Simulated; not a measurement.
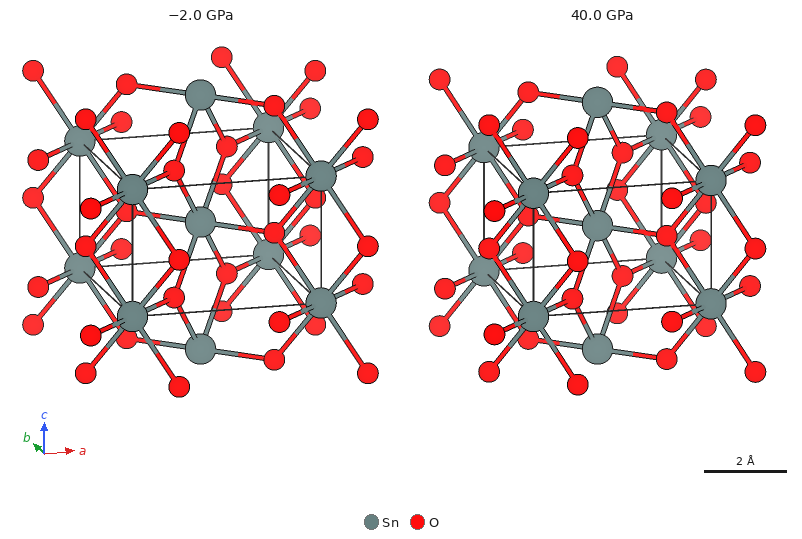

A crystal of SnO$_{2}$ (set up in Pnnm), relaxed (cell and atoms) at several target pressures. The picture shows the first and the last member. A ball-and-stick model of the cell of the calculation, seen slightly off an axis.

Computed with an electronic-structure code: DFT r2SCAN, scalar-relativistic, plane waves, PAW. Set-up: plane-wave cutoff 500 eV; k-point mesh 6 × 6 × 8 at −2.0 to 20.0, 6 × 6 × 10 at 40.0 GPa; occupations gaussian; smearing width 0.02 eV; no spin polarisation; cell and atoms relaxed; force threshold 0.008 eV/Å.

```
pressure (GPa)  volume (Å³/atom)  a (Å)  b (Å)  c (Å)  band gap (eV)
          −2.0            12.208  4.779  4.779  3.207           1.66
           0.0            12.086  4.760  4.760  3.201           1.77
           2.0            11.974  4.742  4.743  3.194           1.87
           5.0                 ?      ?      ?      ?              ?
          10.0            11.569  4.676  4.676  3.174           2.27
          20.0            11.155  4.608  4.609  3.151           2.71
          40.0            10.511  4.499  4.501  3.114           3.48
```

Estimate the missing row from the others, and compare with the calculation.

Murnaghan's form V = V₀(1 + B′P/B₀)^(−1/B′), with V₀ = 12.086 Å³ from the row at zero pressure, fits the other rows with B₀ = 208 GPa and B′ = 4.37 (largest miss 0.003 Å³). At 5.0 GPa it gives 12.086 × (1 + 4.37 × 5.0/208)^(−1/4.37) = 11.813 Å³ per atom. The calculation gives 11.810 Å³/atom (a = 4.715 Å, b = 4.715 Å, c = 3.187 Å). The estimate is 0.003 Å³/atom too high. For the gap a parabola through the rows 0.0, 2.0, 10.0 gives 2.02 eV, and the calculation 2.03 eV (semilocal gaps, lower than measured ones as a rule). From the first member to the last: O–Sn 2.069 → 1.940 Å, O–Sn 2.071 → 1.992 Å.

The whole series:

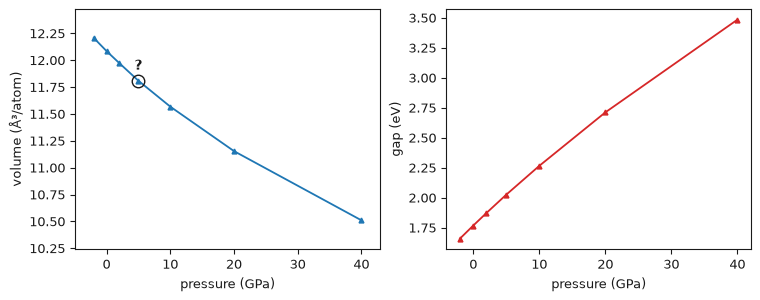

Whether another phase lies lower wasn't checked.

Time and hardware: 7 of the runs behind this (inputs of 6 atoms) took 84 s to 5.5 min of wall time each (median 2.6 min), on 1 to 2 threads of Intel Xeon at 2.5 GHz (Skylake/Cascade Lake) or Intel Xeon at 2.7 GHz. For example: r2SCAN cell relaxation, 84 s on 2 threads. Launch command of the longest: `dft run input.yaml --threads 1 --pin off --max-ram 2560MiB --backend cpu --events-out ev --progress --plain --runs-dir out`. The hosts were shared, so the times are rough. The program was a development build.
